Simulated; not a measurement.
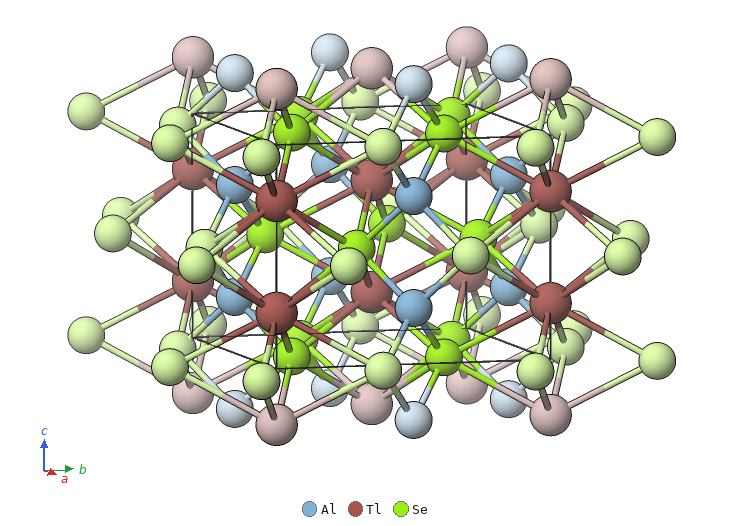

Drawn in the ball-and-stick manner and seen slightly off an axis. The parallelepiped is the conventional unit cell. Neighbours across the faces are drawn wherever a bond reaches them, in fainter colours.

AlTlSe2, space group I4/mcm (No. 140), a = 8.072 Å, b = 8.072 Å, c = 6.350 Å, α = 90.00°, β = 90.00°, γ = 90.00°. It goes back to a structure as deposited in the Crystallography Open Database. Earlier steps of the study, as a rule a relaxation of our own, may have changed the cell and positions, so they can lie some per cent off the listed ones. A calculation with the program used it as input.

This one geometry was computed with an electronic-structure code (DFT, plane waves, PAW) at five levels of theory: r2SCAN, HSE06, PBE0, PBE with spin-orbit coupling and PBE.

Q: How does the band gap change with the level of theory?

A: PBE with spin-orbit coupling: a gap of 0.31 eV, indirect; PBE: a gap of 0.49 eV, indirect; r2SCAN: a gap of 0.84 eV, indirect; HSE06: a gap of 0.99 eV, indirect; PBE0: a gap of 1.59 eV, indirect.

Q: Collect the results in a table.

A:
| level | cutoff (eV) | k-mesh of the run's cell | gap (eV) | pressure (GPa) |
| --- | --- | --- | --- | --- |
| r2SCAN | 500 | 6×6×6 | 0.84 | 0.8 |
| HSE06 | 420 | 4×4×4 | 0.99 | 0.9 |
| PBE0 | 420 | 4×4×4 | 1.59 | 0.8 |
| PBE with spin-orbit coupling | 420 | 6×6×6 | 0.31 | 2.0 |
| PBE | 420 | 6×6×6 | 0.49 | 2.1 |

Gaps are taken on the k-mesh, the band path or extra points of each run.

Run times: 5 timed runs behind this (inputs of 8 atoms) took 8.8 s to 2.3 min of wall time each (median 16 s), on 2 threads of AMD EPYC 7R13 (Zen 3), plus one NVIDIA H100 GPU for 3 of the runs. For example: PBE band structure, 12 s on 2 threads; PBE0 single point, 2.3 min on one NVIDIA H100 GPU, with 2 threads. This isn't a like-for-like benchmark. The hosts were shared, and the program was a development build.
